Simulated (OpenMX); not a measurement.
Input of the run:

```
System.CurrrentDirectory             ./
System.Name                          ZrO2
DATA.PATH                            ./DFT_DATA13
level.of.stdout                      1
level.of.fileout                     1
Species.Number                       2
<Definition.of.Atomic.Species
  Zr  Zr7.0-s3p2d2           Zr_PBE13
  O   O6.0-s2p2d1            O_PBE13
Definition.of.Atomic.Species>

Atoms.Number                         6
Atoms.SpeciesAndCoordinates.Unit     FRAC
<Atoms.SpeciesAndCoordinates
    1  Zr    0.5000000000    0.5000000000    0.5000000000   6.000  6.000
    2  Zr    0.0000000000    0.0000000000    0.0000000000   6.000  6.000
    3  O     0.5000000000    0.0000000000    0.7970000000   3.000  3.000
    4  O     0.5000000000    0.0000000000    0.2970000000   3.000  3.000
    5  O     0.0000000000    0.5000000000    0.7030000000   3.000  3.000
    6  O     0.0000000000    0.5000000000    0.2030000000   3.000  3.000
Atoms.SpeciesAndCoordinates>

Atoms.UnitVectors.Unit               Ang
<Atoms.UnitVectors
     3.5961000000    0.0000000000    0.0000000000
     0.0000000000    3.5961000000    0.0000000000
     0.0000000000    0.0000000000    5.1770000000
Atoms.UnitVectors>

scf.XcType                           GGA-PBE
scf.SpinPolarization                 off
scf.ElectronicTemperature            580.226
scf.energycutoff                     400.0
scf.maxIter                          100
scf.EigenvalueSolver                 band
scf.Kgrid                            7 7 5
scf.Mixing.Type                      rmm-diisk
scf.Init.Mixing.Weight               0.05
scf.Min.Mixing.Weight                0.001
scf.Max.Mixing.Weight                0.3
scf.Mixing.History                   25
scf.Mixing.StartPulay                8
scf.criterion                        1.0e-8
scf.stress.tensor                    on
MD.Type                              nomd
Band.dispersion                      on
Band.Nkpath                          9
<Band.kpath
   13   0.000000  0.000000  0.000000    0.000000  0.500000  0.000000  G X
   13   0.000000  0.500000  0.000000    0.500000  0.500000  0.000000  X M
   19   0.500000  0.500000  0.000000    0.000000  0.000000  0.000000  M G
    9   0.000000  0.000000  0.000000    0.000000  0.000000  0.500000  G Z
   13   0.000000  0.000000  0.500000    0.000000  0.500000  0.500000  Z R
   13   0.000000  0.500000  0.500000    0.500000  0.500000  0.500000  R A
   19   0.500000  0.500000  0.500000    0.000000  0.000000  0.500000  A Z
    9   0.000000  0.500000  0.000000    0.000000  0.500000  0.500000  X R
    9   0.500000  0.500000  0.000000    0.500000  0.500000  0.500000  M A
Band.kpath>
```

System: ZrO$_{2}$, space group P4_2/nmc, 6 atoms in the cell.

Computed with OpenMX 3.8.5: PBE, OpenMX 2013 PBE set, Zr7.0-s3p2d2, O6.0-s2p2d1, grid cutoff 400 Ry, no spin polarisation, no spin-orbit coupling, 7×7×5 k mesh, Fermi-Dirac smearing of 0.05 eV.

Predict the main features of the band structure and density of states. The path is Γ–X–M–Γ–Z–R–A–Z|X–R|M–A.

The material is gapped. The gap along this path is 3.61 eV, from the valence-band top between Γ and Z to the conduction-band bottom at Γ; the smallest direct gap, at Γ, is only slightly larger at 3.61 eV. At Γ the top valence band lies only 0.01 eV lower. The top valence band spans 1.1 eV and the lowest conduction band 1.2 eV. The direct gaps are 3.61 eV at Γ, 4.33 eV at X and 5.19 eV at R. Within the window shown, the tallest peak of the filled states lies 1.0 eV under the valence-band top, at about 6.2 states per eV and cell.

The basis of atomic orbitals isn't converged, which shifts gaps and empty levels. LDA, GGA and most meta-GGA functionals understate gaps. The cell is at 10 GPa in this functional. The usual form of ZrO2 is monoclinic.

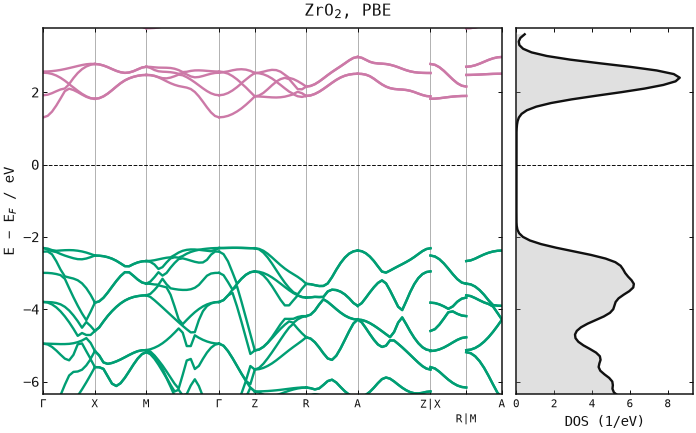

Band structure and density of states. Energies are counted from the Fermi level. The DOS curve is built from the levels of the k mesh with Gaussians 0.55 eV wide, which also blur the band edges; ripples of that width can come from the mesh.

Time and hardware: a run of the PBE band structure behind this (6 atoms in its input) took 3.8 min on one thread of Arm Neoverse V1. Command: `openmx ZrO2.dat -nt 1 > ZrO2.std`. The host was shared, so the time is rough.
